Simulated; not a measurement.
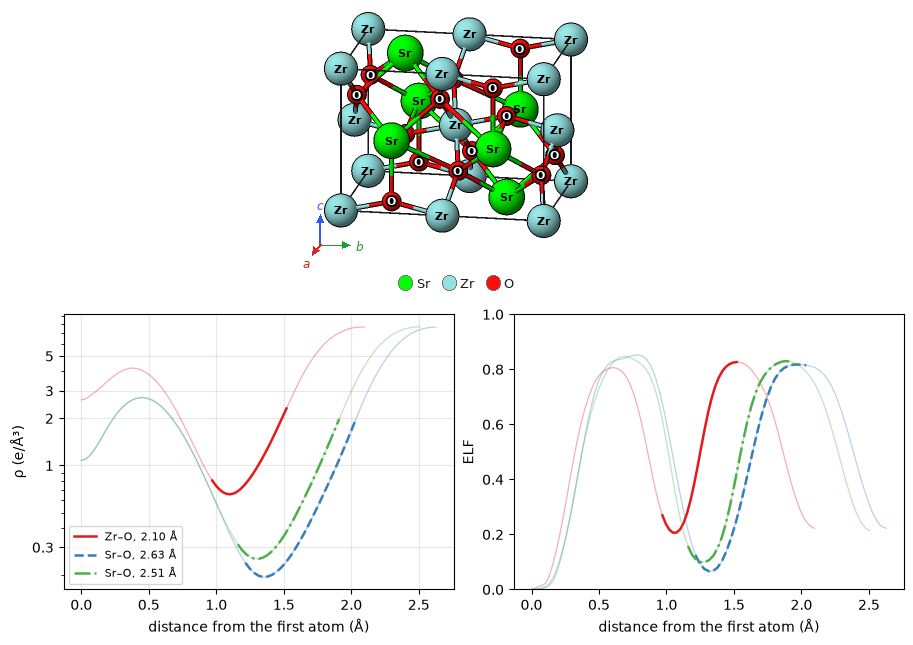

The picture shows: SrZrO$_{3}$. Valence charge density (pseudo) and ELF along straight lines between neighbouring atoms. Thin, pale parts lie inside the atomic spheres. The structure is drawn too.

Space group Imma; a cell that goes back to a database of computed crystals (as listed there, or changed since), not necessarily the ambient phase; computed pressure about 3 GPa in this cell.

Computed with an electronic-structure code, DFT PBE, scalar-relativistic, plane waves, PAW.

In a PAW calculation such maps are meaningful between the atoms, not at the nuclei.

Question: What can be read from the curves?

Answer: Zr–O (2.10 Å): ρ is about 0.68 e/Å³ halfway; the ELF peaks at about 0.85 in the valence shell of O, 0.6 Å from its nucleus, and drops to about 0.20 between the two atoms: no localised pair shows between them.
Sr–O (2.63 Å): the density is about 0.2 e/Å³ at the midpoint; the ELF is about 0.05 at the midpoint: an ionic contact with no shared pair.
Sr–O (2.51 Å): ρ at the midpoint is about 0.26 e/Å³; the ELF is about 0.10 at the midpoint (an ionic contact with no shared pair).

Cost: the PBE single point behind this (10 atoms in its input) needed 12 s on 2 threads of Intel Xeon Platinum 8375C (Ice Lake), with a peak memory of 0.62 GiB. Command: `dft run input.yaml --threads 2 --pin off --max-ram 3584MiB --backend cpu --events-out ev --progress --plain --runs-dir out`. The host was shared, so the time is rough. The program was a development build.
